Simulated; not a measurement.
# Ge₄Si: geometry relaxation (part 2 of 2)

The same run, continued: Ge₄Si (slab, 5 atoms in the cell); DFT LDA, scalar-relativistic, plane waves, PAW, PAW set soft_1, no spin polarisation; cutoff 420 eV, 9×9×1 k-mesh, Gaussian smearing of 0.1 eV. The structure derives from an entry of the Crystallography Open Database. The input holds or restrains some coordinates.

Geometry of the input (Å; fractional positions):
```
3.9749  0.0000  0.0000
-1.9875  3.4424  0.0000
0.0000  0.0000  19.6182
Ge 0.3333  0.6667  0.2039
Ge 0.0000  0.0000  0.2453
Ge 0.0000  0.0000  0.3765
Ge 0.6667  0.3333  0.4138
Si 1.0000  1.0000  0.4978
```

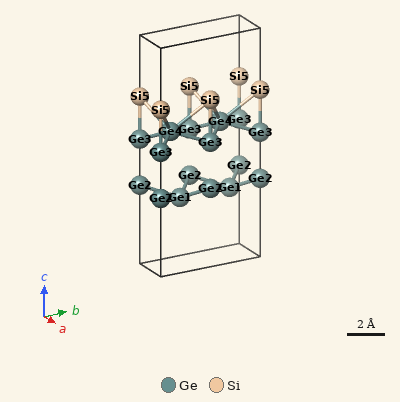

*The geometry at step 1 of the log (ball-and-stick view of the 1 × 2 repeat of the cell, with the vacuum cut short, seen slightly off an axis; atoms are numbered from 1 in the order of the input).*

### Output, continued
```
SCF iter   1: F=—  HF=-17468.065567 eV  |F-HF|=—  |Δ(HF+E_count)|=         —  Δρ=1.32e-3  dr2=1.85e-2  ethr=2.99e-5  p=0.035 e·Å  D=2.34e-2 V/Å  ΔV_dip=-0.46 eV  dr2_dipole=5.79e-3  V_vac-E_F(+/−)=4.75/5.21 eV  ⟨swp⟩=2.0  Hψ=1380  notcnv=0  defer=14
efield: sawtooth ramp at fractional position 0.8309 (handed on by an earlier solve), width 0.0400; the density the first Hamiltonian is built on has a dipole p = 0.035 e·Å; the dipole correction subtracts the counter field D = 2.34e-2 V/Å, which shifts the + side's vacuum level by -0.46 eV against the − side's; the planar-averaged density in the ramp window peaks in size at 1.4e-6 e/Å³
preconditioner: auto → LDOS  [metal: Δε(μ)=0.030 eV  Ē_g=20.582 eV  σ=0.100 eV  W_gap=0.17  n_scr=54 (ndim 8)  ℏωp=17.6 eV  f_vac=0.533  D(μ)=1.90/eV (n_scr^D=6)  β→1.0]
SCF iter   2: F=—  HF=-17468.064733 eV  |F-HF|=—  |Δ(HF+E_count)|=   8.35e-4  Δρ=8.29e-4  dr2=2.50e-2  ethr=2.99e-5  p=0.042 e·Å  D=2.83e-2 V/Å  ΔV_dip=-0.56 eV  dr2_dipole=1.10e-2  V_vac-E_F(+/−)=4.65/5.20 eV  ⟨swp⟩=2.0  Hψ=505  notcnv=0  defer=14
SCF iter   3: F=—  HF=-17468.063053 eV  |F-HF|=—  |Δ(HF+E_count)|=   1.68e-3  Δρ=2.60e-4  dr2=2.29e-3  ethr=2.99e-5  p=0.036 e·Å  D=2.40e-2 V/Å  ΔV_dip=-0.47 eV  dr2_dipole=1.11e-3  V_vac-E_F(+/−)=4.72/5.19 eV  ⟨swp⟩=2.0  Hψ=464  notcnv=0  defer=14
SCF iter   4: F=—  HF=-17468.062916 eV  |F-HF|=—  |Δ(HF+E_count)|=   1.37e-4  Δρ=7.24e-5  dr2=1.16e-4  ethr=3.81e-6  p=0.037 e·Å  D=2.50e-2 V/Å  ΔV_dip=-0.49 eV  dr2_dipole=4.63e-5  V_vac-E_F(+/−)=4.70/5.19 eV  ⟨swp⟩=1.2  Hψ=428  notcnv=0  defer=14
SCF iter   5: F=-17468.062905 eV  HF=-17468.062907 eV  |F-HF|=2.45e-6  |Δ(HF+E_count)|=   8.96e-6  Δρ=1.71e-5  dr2=2.28e-6  ethr=7.39e-8  p=0.037 e·Å  D=2.51e-2 V/Å  ΔV_dip=-0.49 eV  dr2_dipole=5.74e-7  V_vac-E_F(+/−)=4.70/5.19 eV  ⟨swp⟩=18.6  Hψ=4143  notcnv=0
SCF 2 converged in 5 iterations: F = -17468.062905 eV  dr2 = 2.28e-6
relax step   2: F+E_penalty+E_count = -17468.06290458 eV  Δ(F+E_penalty+E_count) = -3.804e-2 eV  max|allowed force component| = 2.123e-1 eV/Å  Δτ_max = 0.0746 Å  (5 SCF iters, dr2 threshold 4.44e-5 eV, accepted)
SCF iter   1: F=—  HF=-17468.066538 eV  |F-HF|=—  |Δ(HF+E_count)|=         —  Δρ=5.08e-4  dr2=3.36e-3  ethr=4.82e-5  p=0.037 e·Å  D=2.51e-2 V/Å  ΔV_dip=-0.49 eV  dr2_dipole=1.21e-3  V_vac-E_F(+/−)=4.66/5.16 eV  ⟨swp⟩=2.1  Hψ=802  notcnv=0  defer=14
efield: sawtooth ramp at fractional position 0.8309 (handed on by an earlier solve), width 0.0400; the density the first Hamiltonian is built on has a dipole p = 0.037 e·Å; the dipole correction subtracts the counter field D = 2.51e-2 V/Å, which shifts the + side's vacuum level by -0.49 eV against the − side's; the planar-averaged density in the ramp window peaks in size at 1.5e-6 e/Å³
preconditioner: auto → LDOS  [metal: Δε(μ)=0.029 eV  Ē_g=20.547 eV  σ=0.100 eV  W_gap=0.16  n_scr=54 (ndim 8)  ℏωp=17.6 eV  f_vac=0.532  D(μ)=2.13/eV (n_scr^D=6)  β→1.0]
SCF iter   2: F=—  HF=-17468.066356 eV  |F-HF|=—  |Δ(HF+E_count)|=   1.82e-4  Δρ=3.02e-4  dr2=3.44e-3  ethr=5.61e-6  p=0.040 e·Å  D=2.69e-2 V/Å  ΔV_dip=-0.53 eV  dr2_dipole=1.65e-3  V_vac-E_F(+/−)=4.63/5.16 eV  ⟨swp⟩=1.7  Hψ=540  notcnv=0  defer=14
SCF iter   3: F=—  HF=-17468.066160 eV  |F-HF|=—  |Δ(HF+E_count)|=   1.96e-4  Δρ=1.13e-4  dr2=4.32e-4  ethr=5.61e-6  p=0.037 e·Å  D=2.53e-2 V/Å  ΔV_dip=-0.50 eV  dr2_dipole=2.13e-4  V_vac-E_F(+/−)=4.65/5.15 eV  ⟨swp⟩=2.0  Hψ=450  notcnv=0  defer=14
SCF iter   4: F=—  HF=-17468.066162 eV  |F-HF|=—  |Δ(HF+E_count)|=   2.35e-6  Δρ=3.36e-5  dr2=2.45e-5  ethr=7.20e-7  p=0.038 e·Å  D=2.56e-2 V/Å  ΔV_dip=-0.50 eV  dr2_dipole=1.00e-5  V_vac-E_F(+/−)=4.65/5.15 eV  ⟨swp⟩=1.2  Hψ=420  notcnv=0  defer=14
SCF iter   5: F=-17468.066159 eV  HF=-17468.066160 eV  |F-HF|=8.01e-7  |Δ(HF+E_count)|=   2.25e-6  Δρ=9.15e-6  dr2=7.17e-7  ethr=4.69e-9  p=0.038 e·Å  D=2.57e-2 V/Å  ΔV_dip=-0.50 eV  dr2_dipole=1.55e-7  V_vac-E_F(+/−)=4.65/5.15 eV  ⟨swp⟩=17.1  Hψ=3829  notcnv=0
SCF 3 converged in 5 iterations: F = -17468.066159 eV  dr2 = 7.17e-7
relax step   3: F+E_penalty+E_count = -17468.06615937 eV  Δ(F+E_penalty+E_count) = -3.255e-3 eV  max|allowed force component| = 1.311e-2 eV/Å  Δτ_max = 0.0295 Å  (5 SCF iters, dr2 threshold 2.82e-6 eV, accepted)
iter 1 solved again at ethr=1.20e-9 eV; its pass at ethr=3.10e-3 eV (dr2=7.18e-7 eV) is discarded
SCF iter   1: F=—  HF=-17468.066160 eV  |F-HF|=—  |Δ(HF+E_count)|=         —  Δρ=9.15e-6  dr2=7.17e-7  ethr=1.20e-9  p=0.038 e·Å  D=2.57e-2 V/Å  ΔV_dip=-0.50 eV  dr2_dipole=1.55e-7  V_vac-E_F(+/−)=4.65/5.15 eV  ⟨swp⟩=1.0  Hψ=1152  notcnv=0
efield: sawtooth ramp at fractional position 0.8309 (handed on by an earlier solve), width 0.0400; the density the first Hamiltonian is built on has a dipole p = 0.038 e·Å; the dipole correction subtracts the counter field D = 2.57e-2 V/Å, which shifts the + side's vacuum level by -0.50 eV against the − side's; the planar-averaged density in the ramp window peaks in size at 1.5e-6 e/Å³
preconditioner: auto → LDOS  [metal: Δε(μ)=0.015 eV  Ē_g=20.541 eV  σ=0.100 eV  W_gap=0.09  n_scr=54 (ndim 8)  ℏωp=17.6 eV  f_vac=0.532  D(μ)=2.11/eV (n_scr^D=6)  β→1.0]
SCF iter   2: F=—  HF=-17468.066160 eV  |F-HF|=—  |Δ(HF+E_count)|=   2.01e-8  Δρ=7.98e-6  dr2=9.49e-7  ethr=1.20e-9  p=0.038 e·Å  D=2.57e-2 V/Å  ΔV_dip=-0.50 eV  dr2_dipole=4.92e-7  V_vac-E_F(+/−)=4.65/5.15 eV  ⟨swp⟩=2.0  Hψ=780  notcnv=0
SCF iter   3: F=-17468.066160 eV  HF=-17468.066160 eV  |F-HF|=5.76e-8  |Δ(HF+E_count)|=   1.26e-7  Δρ=2.26e-6  dr2=5.63e-8  ethr=1.67e-10  p=0.038 e·Å  D=2.57e-2 V/Å  ΔV_dip=-0.50 eV  dr2_dipole=1.53e-8  V_vac-E_F(+/−)=4.65/5.15 eV  ⟨swp⟩=8.1  Hψ=3132  notcnv=0
SCF 4 converged in 3 iterations: F = -17468.066160 eV  dr2 = 5.63e-8
relax step   4: F+E_penalty+E_count = -17468.06616000 eV  Δ(F+E_penalty+E_count) = -6.379e-7 eV  max|allowed force component| = 1.295e-2 eV/Å  Δτ_max = 0.0000 Å  (3 SCF iters, accepted)
WARN: The output density's exchange-correlation potential varies sharply where the density is thin. Do not read a vacuum level from v_tot or v_xc, or from such a field of the output density. On a cell that repeats whose density bears no net charge and no dipole along the vacuum's axis use v_es (v_loc + v_h of the components); under efield.dipole_correction with no amplitude use v_es + v_field, which holds any external_charges[].barrier, or the levels of the report's work_function block, which leave it out; under a non-zero efield.amplitude the vacuum is tilted and has no level; on a cell that repeats and bears such a dipole with no correction it is tilted too, and efield.dipole_correction with no amplitude gives each side of its ramp a level where efield: is served; in a cell that repeats whose density bears a net charge (total_charge, or a fill off its count) it is curved and has none; of a slab under crystal.periodic whose density bears no net charge use v_es, which has a level on each side, short of where the two are joined; of another it falls or rises all the way out and has none; of a slab beside external_charges read slab_vacuum_level instead, which it has where they leave it neutral. The grid or the basis barely resolves most such structure, and the values can differ between equally converged runs; as a rule a tighter scf.convergence.dr2_threshold does not remove it. Where the density itself ripples (under the LDA too) a higher basis.ecutwfc lessens it. The files hold the spikes' plane waves up to the density's cutoff. Files: v_tot_of_output_density and the like, and their columns of v_z.tsv (output.write_potential); v_xc_of_output_density and the like, and their columns of v_comp_z.tsv (output.write_potential_components). Measured: with its Gaussian average of σ = 0.25 Å subtracted twice, the exchange-correlation potential is over 0.1 eV at 69 of the grid points where the equally averaged density (valence and model cores) is under 1e-3 e/Å³, and 0.193 eV at the most among them, at an averaged density of 3.5e-6 e/Å³. The input density's (outcome.potential() and, of a run that writes arrays, v_tot and v_xc) is over 0.1 eV, so measured, at 71 points of its own thin density, 0.191 eV at the most. See output.write_potential in the manual, Limitations
SCF converged after 3 iterations
Free energy (F): -17468.066160 eV
Harris-Foulkes:  -17468.066160 eV  (|F-HF|=5.76e-8)
Internal energy: -17468.055612 eV  (E = F + TS)
E sigma→0 (E₀):  -17468.060886 eV
Entropy (-TS):   -0.010548 eV (-2.110 meV/atom)
Fermi energy:    0.311816 eV
Dipole field:    D = 0.025829 V/Å  (p = 0.038317 e·Å, saw-weighted, corrected)
Work function:   Φ+ = 4.6460 eV   Φ− = 5.1527 eV
Levels:          The Fermi level and band energies are counted from a zero that moves with the ramp; work functions are not
--- Per-component energies (eV) ---
  E_band       = -1069.018414
  E_kinetic    = 408.476672
  E_local      = -42590.809079  (includes V_loc(G=0)·N_el)
  E_nonlocal   = 902.656216
  E_hartree    = 20843.912395
  E_xc         = -340.031402
  E_vxc        = -307.951512  (∫ρ·V_xc dr)
  E_paw        = -8215.122114  (= ΣΔE_a)
  E_vpaw       = -1170.046097  (= ΣTr[D̂ρ^β])
  E_aug_tail   = 0.000103  (compensation charges beyond the density's cutoff)
  E_efield     = 0.000495  (sawtooth field / dipole correction)
  E_vefield    = 0.855524  (∫n·V_field dr)
  E_ewald      = 11515.143466
  E_core_change = 7.717637  (= ΣΔE_core)
  E_smearing   = -0.010548  (= −TS)
  E_closure    = -0.000000  (closes the sum)
  Σ components = -17468.066160   (vs F -17468.066160, Δ=0.00e0)
--- Forces (eV/Å), atoms counted from 1 ---
  atom   1  Ge     0.00000000     0.00000000     0.17546715
  atom   2  Ge    -0.00000000     0.00000000    -0.11651650
  atom   3  Ge    -0.00000000     0.00000000    -1.59917854
  atom   4  Ge     0.00000000     0.00000000     1.52691854
  atom   5  Si     0.00000000     0.00000000     0.01295156
  max |Σ_I F_I| component: 3.58e-4 eV/Å
--- Band table (eV; the first three rows and the last of 12) ---
  k-point 0: bands = ["-24.8769", "-24.8769", "-24.7971", "-24.7971", "-24.7266", "-24.6745", "-24.5936", "-24.5936", "-24.5738", "-24.5738", "-24.0889", "-24.0889", "-24.0626", "-24.0172", "-24.0172", "-23.7912", "-23.7335", "-23.7335", "-23.7128", "-23.7128", "-12.6721", "-10.8855", "-7.3702", "-4.4560", "-1.7177", "-1.3963", "-1.3963", "-1.1520", "0.3037", "0.3037", "1.4835", "1.9308", "2.6222", "2.6222", "3.2546", "3.2546"]
  k-point 1: bands = ["-24.8836", "-24.8802", "-24.7899", "-24.7864", "-24.7312", "-24.6744", "-24.6049", "-24.6019", "-24.5651", "-24.5647", "-24.0908", "-24.0896", "-24.0636", "-24.0148", "-24.0126", "-23.7899", "-23.7410", "-23.7407", "-23.7088", "-23.7054", "-12.5347", "-10.7476", "-7.2561", "-4.5771", "-3.1341", "-1.7390", "-1.6804", "-0.6917", "0.0326", "0.2510", "1.3822", "2.2956", "2.6168", "2.6272", "3.0518", "3.6301"]
  k-point 2: bands = ["-24.8955", "-24.8838", "-24.7795", "-24.7647", "-24.7442", "-24.6708", "-24.6215", "-24.6075", "-24.5574", "-24.5533", "-24.0931", "-24.0908", "-24.0657", "-24.0096", "-24.0050", "-23.7854", "-23.7520", "-23.7509", "-23.7065", "-23.6944", "-12.1296", "-10.3410", "-6.9385", "-5.5856", "-4.2047", "-2.6240", "-2.2322", "-0.7993", "-0.5079", "0.0920", "0.5794", "2.2107", "2.3475", "2.6978", "3.8170", "4.7674"]
  k-point 11: bands = ["-24.9398", "-24.8299", "-24.8116", "-24.7307", "-24.7155", "-24.6956", "-24.6595", "-24.5980", "-24.5715", "-24.5166", "-24.1000", "-24.0891", "-24.0707", "-24.0120", "-23.9711", "-23.7735", "-23.7657", "-23.7549", "-23.7482", "-23.6589", "-10.0230", "-8.9644", "-7.9866", "-7.6336", "-5.3897", "-4.8058", "-3.3220", "-2.0278", "-1.9588", "-0.4577", "0.6401", "1.6301", "2.4975", "4.9045", "4.9589", "4.9934"]
--- Relaxed structure (4 steps of the walk, 4 accepted, 0 SCFs on fresh bases) ---
  F+E_penalty+E_count = -17468.06616000 eV   max|allowed force component| = 1.295e-2 eV/Å
  atoms:
    - { symbol: Ge, position: [0.33333333333333326, 0.6666666666666666, 0.20389280589999997] }
    - { symbol: Ge, position: [0.0, 0.0, 0.24525158379999995] }
    - { symbol: Ge, position: [0.0, 0.0, 0.37648814499999994] }
    - { symbol: Ge, position: [0.6666666666666667, 0.33333333333333326, 0.41380818299999994] }
    - { symbol: Si, position: [0.9999999999999999, 0.9999999999999999, 0.5031131549250983] }
```

### Trajectory as extended XYZ (Å, eV, eV/Å), 4 frames, from step=1 to step=4
```
5
Lattice="3.9749 0.0000 0.0000 -1.9875 3.4424 0.0000 0.0000 0.0000 19.6182" Properties=species:S:1:pos:R:3:forces:R:3 step=1 energy=-17468.02486
Ge    0.0000    2.2949    4.0000    0.0000   0.0000   0.0987
Ge    0.0000    0.0000    4.8114    0.0000   0.0000  -0.0064
Ge    0.0000    0.0000    7.3860    0.0000   0.0000  -2.3678
Ge    1.9875    1.1475    8.1182    0.0000   0.0000   1.4327
Si    1.9875    3.4424    9.7661    0.0000   0.0000   0.8425
5
Lattice="3.9749 0.0000 0.0000 -1.9875 3.4424 0.0000 0.0000 0.0000 19.6182" Properties=species:S:1:pos:R:3:forces:R:3 step=2 energy=-17468.06290
Ge    0.0000    2.2949    4.0000    0.0000   0.0000   0.1499
Ge    0.0000    0.0000    4.8114    0.0000   0.0000  -0.0797
Ge    0.0000    0.0000    7.3860    0.0000   0.0000  -1.7864
Ge    1.9875    1.1475    8.1182    0.0000   0.0000   1.5034
Si    1.9875    3.4424    9.8407    0.0000   0.0000   0.2123
5
Lattice="3.9749 0.0000 0.0000 -1.9875 3.4424 0.0000 0.0000 0.0000 19.6182" Properties=species:S:1:pos:R:3:forces:R:3 step=3 energy=-17468.06616
Ge    0.0000    2.2949    4.0000    0.0000   0.0000   0.1754
Ge    0.0000    0.0000    4.8114    0.0000   0.0000  -0.1164
Ge    0.0000    0.0000    7.3860    0.0000   0.0000  -1.5994
Ge    1.9875    1.1475    8.1182    0.0000   0.0000   1.5268
Si    1.9875    3.4424    9.8702    0.0000   0.0000   0.0131
5
Lattice="3.9749 0.0000 0.0000 -1.9875 3.4424 0.0000 0.0000 0.0000 19.6182" Properties=species:S:1:pos:R:3:forces:R:3 step=4 energy=-17468.06616
Ge    0.0000    2.2949    4.0000    0.0000   0.0000   0.1755
Ge    0.0000    0.0000    4.8114    0.0000   0.0000  -0.1165
Ge    0.0000    0.0000    7.3860    0.0000   0.0000  -1.5992
Ge    1.9875    1.1475    8.1182    0.0000   0.0000   1.5269
Si    1.9875    3.4424    9.8702    0.0000   0.0000   0.0130
```

### Summary

```tsv
quantity	value
outcome	converged under the restraints of the input
electrons treated	60
free energy	−17468.0662 eV
work function, top face	4.65 eV
work function, bottom face	5.15 eV
Fermi energy	0.312 eV
gap on the k-point mesh	none (metallic)
final volume	268.44 Å³
work function (upper face)	4.65 eV
largest force (length of the vector) at the end, held atoms and coordinates included	1.599 eV/Å
hardware	2 threads of Arm Neoverse V1, 24 GiB of memory available, shared host
wall time	23 s (CPU time 45 s)
peak memory	0.46 GiB
```

The program warns: the PAW datasets were made with another functional; the exchange-correlation potential is rough where the density is thin.
